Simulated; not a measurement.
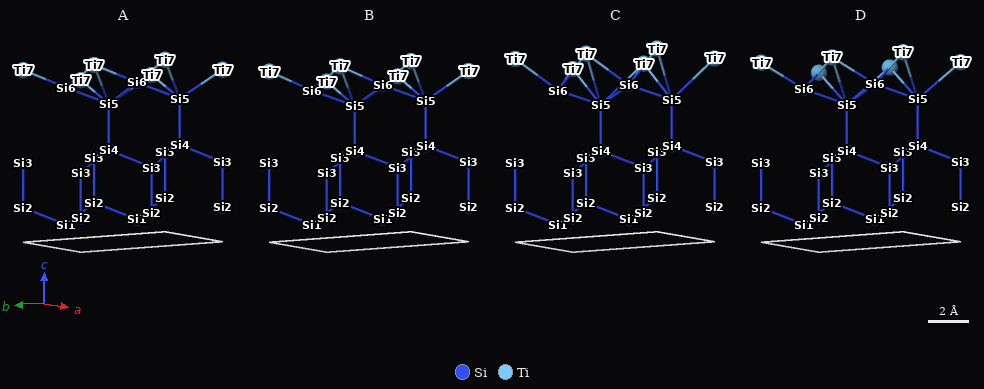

4 geometries from one constrained relaxation of a slab of composition TiSi$_{6}$ (cut from the Fd-3m phase), in shuffled order. The picture is a ball-and-stick view of the 1 × 2 repeat of the cell, outlined in the plane, without the vacuum, seen from a free direction.

Case: Ti put at a hollow Si-Si site. The slab is the (1 1 1) face of Si with Ti on it. 3 atoms are held fixed.

All numbers below come from DFT PBEsol, scalar-relativistic, plane waves, PAW. (plane-wave cutoff 420 eV; k-point mesh 9 × 9 × 1; occupations gaussian; smearing width 0.05 eV; collinear spin; dipole correction; atoms relaxed in a fixed cell; force threshold 0.03 eV/Å; at most 70 steps)

Order the frames from highest to lowest energy.

C, D, A, B. They are steps 0, 1, 3, 5, at +0.736 eV per cell of the calculation, +0.399 eV per cell of the calculation, +44.5 meV per cell of the calculation relative to the last. The atom that moves furthest is Ti7 (0.66 Å along the normal (−c)). Largest moves by element: Ti 0.66 Å, Si 0.06 Å. The cell doesn't change. Among the contacts that change: Si5–Ti7 3.148 → 2.755 Å, Si6–Ti7 2.712 → 2.399 Å, Si4–Si5 2.412 → 2.353 Å, Si5–Si6 2.318 → 2.332 Å. Among the angles between lasting bonds that change: Si5–Ti7–Si6 99.7° → 121.2°, Si6–Ti7–Si6 90.2° → 106.4°, Ti7–Si6–Ti7 90.2° → 106.4°. After 5 geometry steps the energy has fallen by 0.736 eV per cell of the calculation. The largest force component left free by the constraints goes from 1.4 to 0.02 eV/Å.

Limits of the set-up: the periodic images lie only 3.8 Å apart, so the values are limited by the cell's size.

The PBEsol relaxation behind this (7 atoms in its input) took 1.7 min of wall time on one thread of Intel Xeon 6975P-C (Granite Rapids), with a peak memory of 0.7 GiB. Launch command: `dft run input.yaml --threads 1 --pin off --max-ram 2560MiB --backend cpu --events-out ev --progress --plain --runs-dir out`. The host was shared, and the program was a development build.
